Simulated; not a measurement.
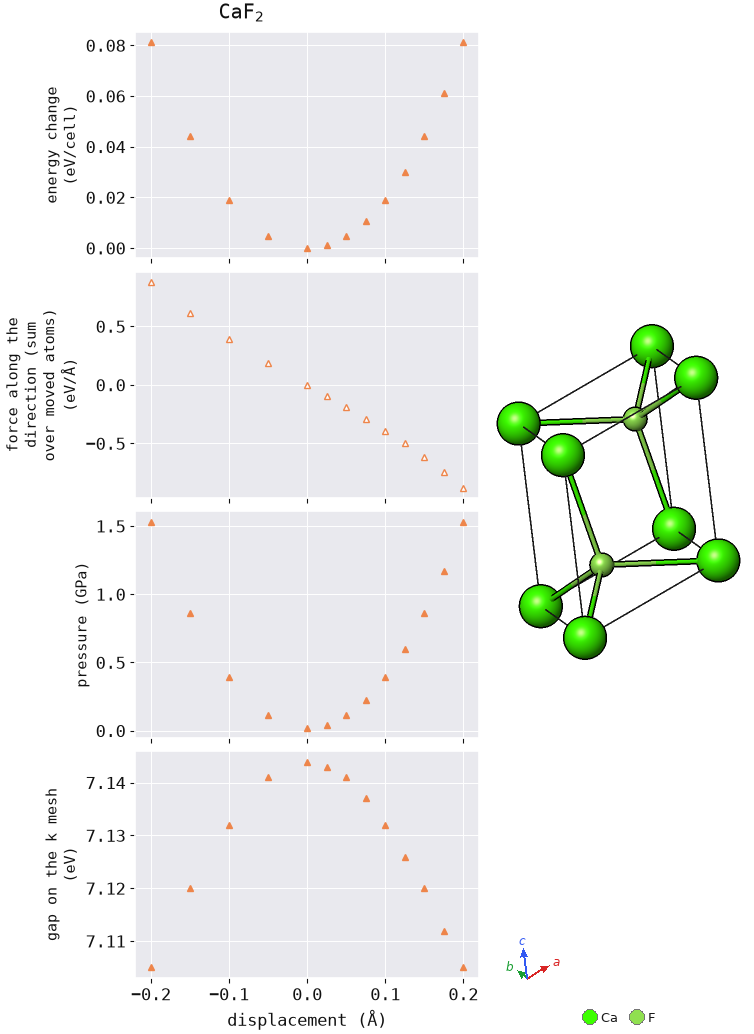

Calculation: all atoms of one element of a crystal moved along a line, all else fixed, by plane-wave density functional theory with PAW datasets, free energies less that of the undisturbed cell, pressure positive in compression; scalar-relativistic. Level: PBE, no spin polarisation.

- wave cutoff: 420 eV
- k mesh: 8×8×8
- occupations: Gaussian
- smearing width: 0.05 eV
- k shift: (0, 0, 0) (mesh steps)
- start: relaxed
- moved element: Ca
- direction: (0.5774, −0.5774, −0.5774) (Cartesian unit vector)

The given structure:
```
CELL_PARAMETERS angstrom
0.00000 2.75522 2.75522
2.75522 0.00000 2.75522
2.75522 2.75522 0.00000
ATOMIC_POSITIONS crystal
Ca 0.00000 0.00000 0.00000
F 0.25000 0.25000 0.25000
F 0.75000 0.75000 0.75000
```

Energy change, force along the direction (sum over moved atoms), pressure and gap on the k mesh against displacement for CaF₂, space group Fm-3m (No. 225). The cell is drawn beside the plot.

The points at displacement −0.15, −0.05, 0.1 and 0.2 follow from computed ones by symmetry.

The energy rises on both sides of the starting structure, which is therefore a minimum along this path. The energy change is 0.0813 eV/cell at displacement −0.200 Å and 0.0813 eV/cell at 0.200 Å; the lowest computed point is at displacement 0.000 Å (0.0000 eV/cell), and no other minimum shows. The force along the direction (sum over moved atoms) falls from 0.88 eV/Å at displacement −0.200 Å to −0.88 eV/Å at 0.200 Å, and changes sign near 0.000 Å. The pressure goes from 1.532 GPa at displacement −0.200 Å to 1.532 GPa at 0.200 Å, not monotonically, with a low of 0.022 GPa at 0.000 Å. The gap on the k mesh stays open and runs from 7.105 eV at displacement −0.200 Å to 7.105 eV at 0.200 Å, with its largest value, 7.144 eV, at 0.000 Å.

Cost: 9 of the runs behind this (PBE single point; inputs of 3 atoms) took 1.8 to 6.4 s of wall time each (median 3.9 s), on one thread of AMD EPYC 7R43 (Zen 3). Launch command: `dft run input.yaml --threads 1 --pin off --max-ram 2560MiB --backend cpu --events-out ev --progress --plain --runs-dir out`. The hosts were shared, so the times are rough. The program was a development build.
